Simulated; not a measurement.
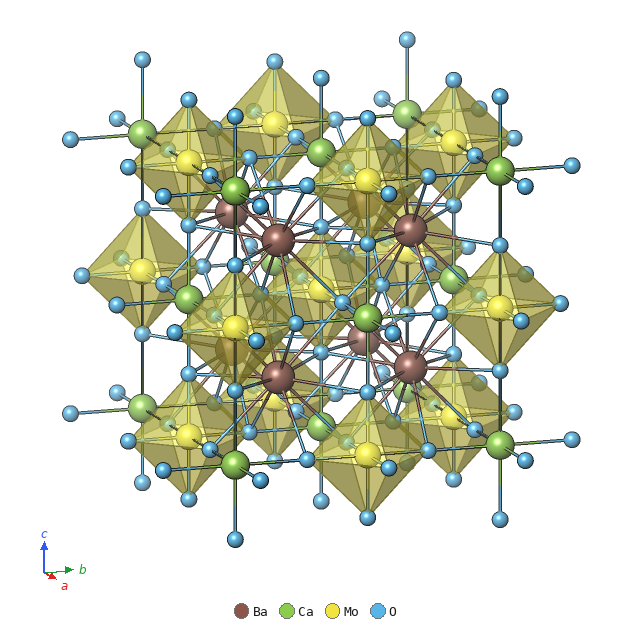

An orthographic polyhedral view of the structure, slightly off an axis. The edges of the conventional unit cell are marked. Some neighbours outside the box are added. Cell: a = 8.40 Å, b = 8.40 Å, c = 8.40 Å, α = 90.00°, β = 90.00°, γ = 90.00°.

Shown is a structure as deposited in the Crystallography Open Database, scaled to 100.8 % of the listed volume, as it stood before any relaxation. A calculation with the program used it as input.

### What is this?

Formula: Ba2CaMoO6. Space group Fm-3m (No. 225), lattice face-centred cubic. Prototype: double perovskite (elpasolite, K₂NaAlF₆ type). Counting shared atoms by their share gives 8 Ba, 4 Ca, 4 Mo, 24 O, or 40 atoms. The polyhedra are MoO6 octahedra; they share no atoms with one another. Around each Ba lie twelve O in a distorted cuboctahedral arrangement at about 3.0 Å. Around each Ca lie six O in an octahedral arrangement at about 2.3 Å. Mo is linked to six O in an octahedral arrangement at about 1.9 Å. O is coordinated by four Ba, one Ca and one Mo in a distorted octahedral arrangement (about 3.0 Å to Ba, 2.3 Å to Ca, 1.9 Å to Mo).

Run with an electronic-structure code, DFT, PAW plane waves, r2SCAN and these settings: plane waves up to 500 eV, k-points about 0.26 Å⁻¹ apart, Methfessel-Paxton smearing of 0.013 eV, no spin polarisation.

### Is the electronic structure metallic or gapped?

A semiconductor at this level, with a gap of 2.55 eV on the k-mesh.

### State the Bader charges by element.

Ba +1.61 e; Ca +1.56 e; Mo +2.89 e; O -1.28 e.

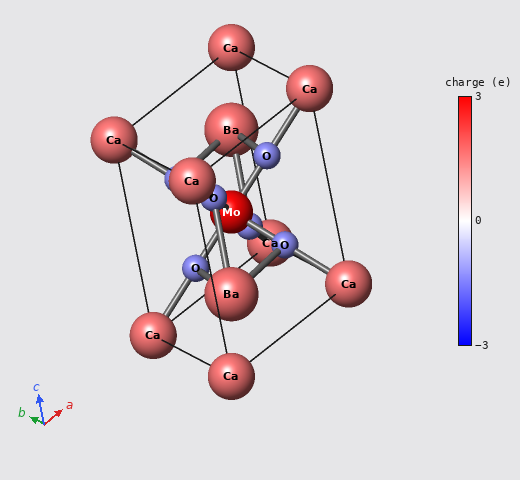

The atoms coloured by those charges. The run's cell of 10 atoms is drawn, so axes and origin can differ from the first picture.

### Has the structure come to rest?

No. The largest force is 0.16 eV/Å, on O. The pressure is -0.1 GPa, close to zero.

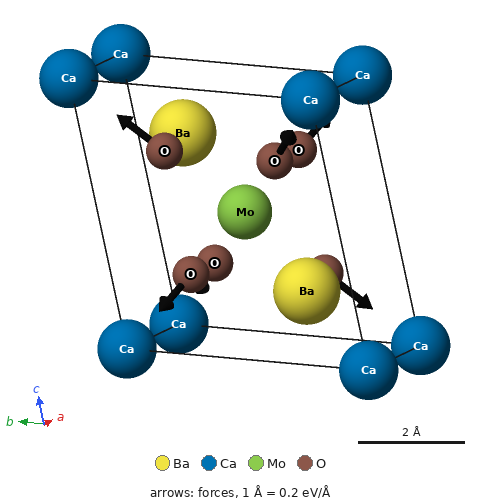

The forces as arrows. The run's cell of 10 atoms is drawn, so axes and origin can differ from the first picture.

The run behind this (10 atoms in its input) took 66 s of wall time on one thread (processor not recorded). Command: `dft run input.yaml --threads 1 --pin off --max-ram 2560MiB --backend cpu --events-out ev --progress --plain --runs-dir out`. The program was a development build.
